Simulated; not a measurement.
```yaml
crystal:
  lattice:
    - [5.66160, 0.00000, 0.00000]
    - [-2.57918, 5.74133, 0.00000]
    - [-1.38177, -1.30542, 11.81178]
  atoms:
    - { symbol: Ca, position: [0.96029, 0.22706, 0.89744] }
    - { symbol: Ca, position: [0.03971, 0.77294, 0.10256] }
    - { symbol: H, position: [0.56205, 0.45878, 0.80421] }
    - { symbol: H, position: [0.43795, 0.54122, 0.19579] }
    - { symbol: H, position: [0.31350, 0.93486, 0.79446] }
    - { symbol: H, position: [0.68650, 0.06514, 0.20554] }
    - { symbol: H, position: [0.35502, 0.28654, 0.51746] }
    - { symbol: H, position: [0.64498, 0.71346, 0.48254] }
    - { symbol: H, position: [0.97123, 0.29602, 0.51167] }
    - { symbol: H, position: [0.02877, 0.70398, 0.48833] }
    - { symbol: H, position: [0.94529, 0.85920, 0.69741] }
    - { symbol: H, position: [0.05470, 0.14080, 0.30259] }
    - { symbol: H, position: [0.14223, 0.11376, 0.69329] }
    - { symbol: H, position: [0.85777, 0.88624, 0.30670] }
    - { symbol: P, position: [0.46923, 0.72311, 0.90278] }
    - { symbol: P, position: [0.53077, 0.27689, 0.09722] }
    - { symbol: P, position: [0.73535, 0.38738, 0.62711] }
    - { symbol: P, position: [0.26465, 0.61262, 0.37289] }
    - { symbol: O, position: [0.23884, 0.65874, 0.96713] }
    - { symbol: O, position: [0.76116, 0.34126, 0.03287] }
    - { symbol: O, position: [0.74564, 0.82775, 0.96649] }
    - { symbol: O, position: [0.25436, 0.17225, 0.03351] }
    - { symbol: O, position: [0.40582, 0.48391, 0.82744] }
    - { symbol: O, position: [0.59418, 0.51609, 0.17256] }
    - { symbol: O, position: [0.47964, 0.91487, 0.81863] }
    - { symbol: O, position: [0.52036, 0.08513, 0.18137] }
    - { symbol: O, position: [0.77756, 0.39744, 0.75579] }
    - { symbol: O, position: [0.22244, 0.60256, 0.24421] }
    - { symbol: O, position: [0.42894, 0.23964, 0.58725] }
    - { symbol: O, position: [0.57106, 0.76036, 0.41275] }
    - { symbol: O, position: [0.87850, 0.24139, 0.57901] }
    - { symbol: O, position: [0.12150, 0.75861, 0.42098] }
    - { symbol: O, position: [0.82401, 0.62674, 0.58077] }
    - { symbol: O, position: [0.17599, 0.37326, 0.41923] }
    - { symbol: O, position: [0.06629, 0.00248, 0.74784] }
    - { symbol: O, position: [0.93371, 0.99752, 0.25216] }
```

Space group P-1; a cell that goes back to a database of computed crystals (as listed there, or changed since), not necessarily the ambient phase; not relaxed (largest force 0.7 eV/Å); computed pressure about −4 GPa in this cell.

Theory: DFT, r2SCAN, plane-wave PAW, default files, scalar-relativistic.

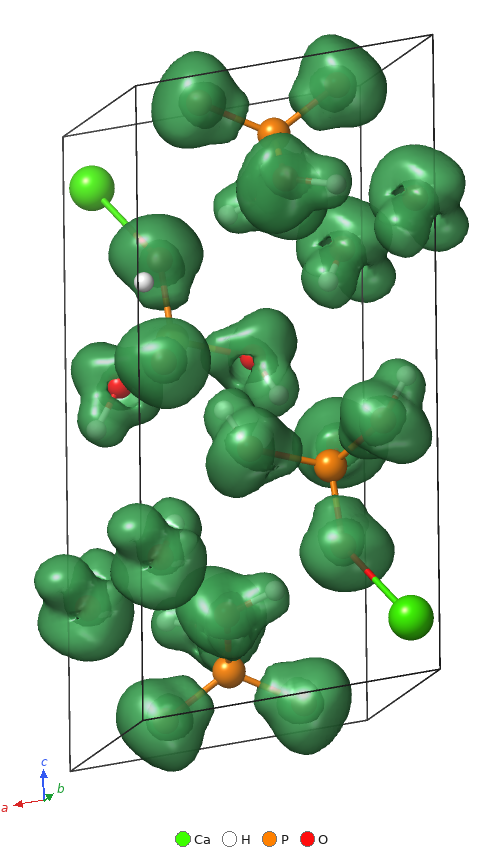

CaP2H6O9. Isosurface of the electron localisation function at 0.75 (green), seen at an oblique angle. Core shells and regions of very low density are left out. Sticks mark near contacts.

Question: Identify the bonds, lone pairs and shells in this picture.

Answer: The ELF exceeds this value in eight regions on O in which the atom's valence shell and bonds are merged and ten joined regions spread over several atoms (H, O), in which their bonds and any lone pairs are merged, counted in one cell of 36 atoms. Any copies at cell faces, edges or corners count once. Profiles from the grid: O–H (0.98 Å): the ELF climbs to about 1 towards the hydrogen, as it does in any bond to H: a covalent bond by its length. P–O (1.51 Å): the ELF peaks at about 0.85 between the atoms: a polar covalent bond.

Question: Does the calculation make it a metal, or give it a gap?

Answer: It is gapped, with a Kohn–Sham gap of 6.1 eV at the computed k-points, an upper bound to the gap of this method.

The run behind this (36 atoms in its input) took 4.3 min of wall time on one thread of Arm Neoverse V1. Launch command: `dft run input.yaml --threads 1 --pin off --max-ram 2560MiB --backend cpu --events-out ev --progress --plain --runs-dir out`. The host was shared, and the program was a development build.
